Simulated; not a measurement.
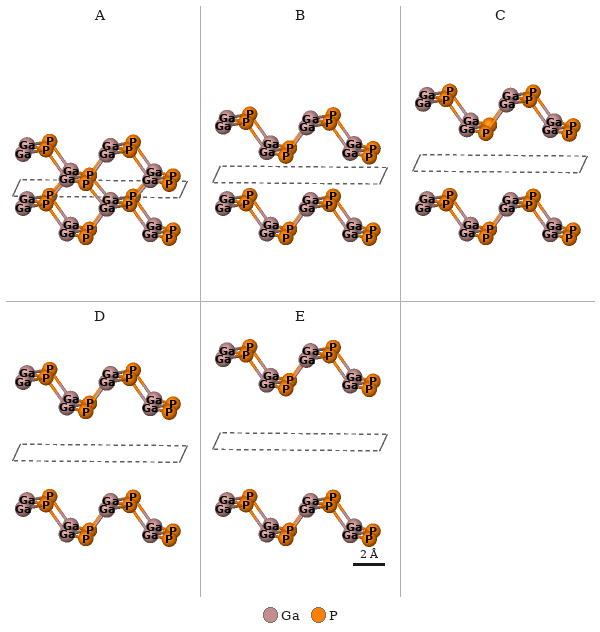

A scan of a crystal of GaP (F-43m) along one coordinate. A ball-and-stick model of the layers on both sides of the dashed plane, seen from the side, nearly along that plane.

Computed with DFT PBE, scalar-relativistic, plane waves, PAW. Settings: plane-wave cutoff 420 eV; k-point mesh 5 × 7 × 3; occupations gaussian; smearing width 0.05 eV; no spin polarisation. Energies (free energies at the smearing named) are counted from the cell as listed in its source, which wasn't relaxed.

**Which coordinate changes from frame to frame?**

The crystal is pulled apart rigidly along the normal of the (0 −1 1) plane of the conventional cell, at a cut between a plane of Ga/P below and one of Ga/P above, 1.93 Å apart. In the frames the opening is −0.30 Å (A), 1.50 Å (B), 3.00 Å (C), 4.50 Å (D), 6.00 Å (E). One cut stands in each cell, which starts 11.6 Å high; nothing is relaxed, and the dashed outline marks the cut. Their energies are 0.577 J/m², 1.953 J/m², 2.474 J/m², 2.518 J/m², 2.523 J/m².

Timing: 12 of the runs behind this (PBE single point; inputs of 12 atoms) took 5.3 to 11 s of wall time each (median 6.7 s), on 2 threads of AMD EPYC 9R45 (Zen 5). The hosts were shared with other jobs. The program was a development build.
